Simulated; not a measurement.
Gd8Mn7AlSi8 (cell with a defect)

```
CELL_PARAMETERS angstrom
0.00000 7.80610 0.00000
-7.80610 0.00000 0.00000
3.90305 -3.90305 7.04464
ATOMIC_POSITIONS crystal
Gd 0.83165 0.57633 0.66213
Gd 0.33314 0.57472 0.66512
Gd 0.83167 0.08252 0.66221
Gd 0.33321 0.08712 0.66523
Gd 0.42223 0.16690 0.33712
Gd 0.91604 0.16687 0.33705
Gd 0.42384 0.66539 0.33414
Gd 0.91144 0.66534 0.33401
Al 0.00045 0.99809 0.99960
Mn 0.49756 0.99529 0.99393
Mn 0.00328 0.50100 0.00533
Mn 0.50033 0.49819 0.99963
Mn 0.75304 0.75079 0.99971
Mn 0.24780 0.75074 0.99962
Mn 0.75298 0.24556 0.99962
Mn 0.24777 0.24552 0.99955
Si 0.59705 0.34196 0.19297
Si 0.10649 0.36352 0.21170
Si 0.59711 0.84775 0.19307
Si 0.10653 0.84487 0.21177
Si 0.65662 0.40154 0.80634
Si 0.15076 0.40143 0.80614
Si 0.63502 0.89207 0.78754
Si 0.15368 0.89203 0.78746
```

Spin-polarised.

Theory: DFT PBEsol, scalar-relativistic, plane waves, PAW.

The density is the valence pseudo-density of a PAW calculation; it isn't the true density close to the nuclei.

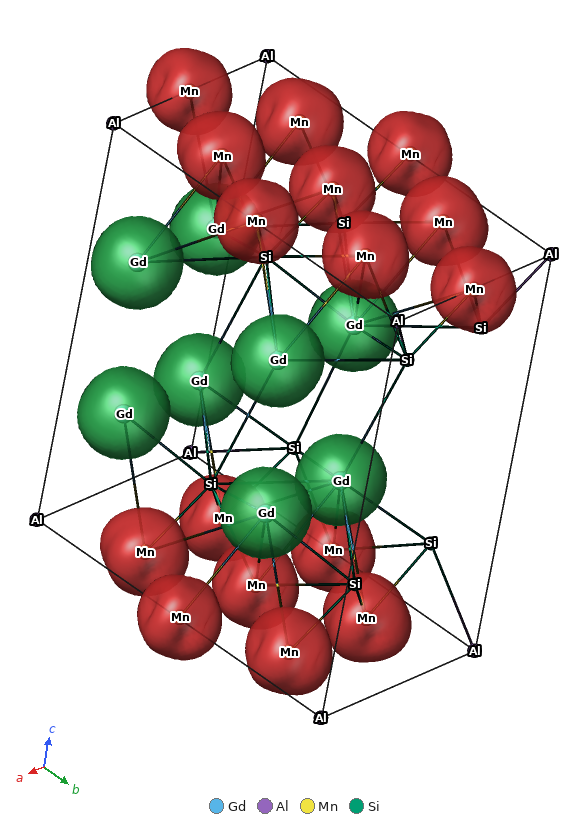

Figure 1. Isosurfaces of the spin density at +0.1 (green) and −0.1 e/Å³ (red), seen slightly off an axis. Sticks mark near contacts.

Where is the spin, and how is it ordered?

Answer. The largest spin moments sit on Gd: +7.1 μB (×8); Mn: −1.8 μB and −2.0 μB (×4) in one cell of 24 atoms, with smaller moments on other sites: Mn (up to −1.67 μB): ferrimagnetic (opposed moments on unlike sites) in this solution. The cell of the calculation (24 atoms) carries 45.7 μB of net spin moment.

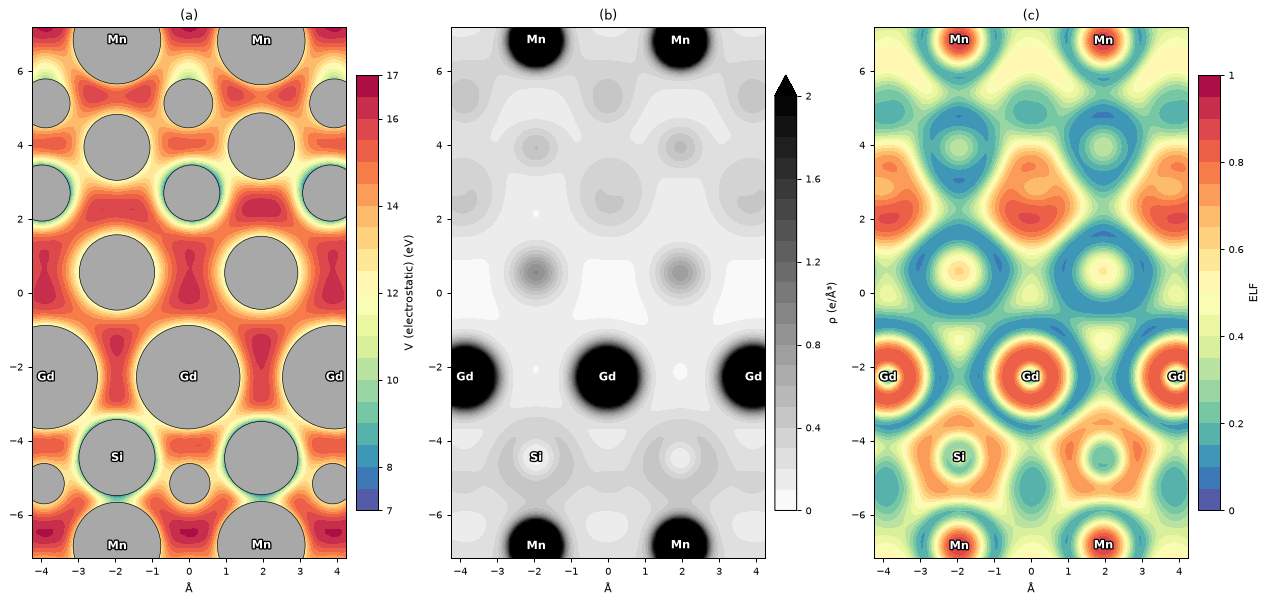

Figure 2. (a) electrostatic potential energy of an electron; (b) valence pseudo-density; (c) ELF on the (101) plane of the calculation cell. Grey discs cover the atomic cores in the potential map.

Interpret the plot.

Answer. The plane passes through Gd, Mn and Si nuclei. Atoms just off the plane (Si, 0.3 Å away) can leave unmarked features too. Mn–Si (2.40 Å): the density is about 0.42 e/Å³ at the midpoint; the ELF peaks at about 0.70 in the valence shell of Si, 0.9 Å from its nucleus, and is about 0.45 at the midpoint. Gd–Si (2.91 Å): ρ is about 0.22 e/Å³ halfway; the ELF peaks at about 0.70 in the valence shell of Si, 0.9 Å from its nucleus, and drops to about 0.15 between the two atoms. Between the atoms the lowest density in this plane is 0.08 e/Å³. The features right at Gd and Mn lie inside the PAW spheres, where the map follows smoothed inner orbitals and isn't to be read closely. Outside the cores the potential energy rises away from the atoms and is highest about 1.6 Å from the nearest atoms; its zero is arbitrary.

Metal or insulator at this level of theory?

Answer. It is gapless in this calculation (a metal or semimetal).

The PBEsol relaxation behind this (24 atoms in its input) took 9.6 min (wall time) on 8 threads of Arm Neoverse V1, with a peak memory of 4.8 GiB. The command was `dft run input.yaml --threads 8 --pin off --max-ram 14336MiB --backend cpu --events-out ev --progress --plain --runs-dir out`. The host was shared, and the program was a development build.
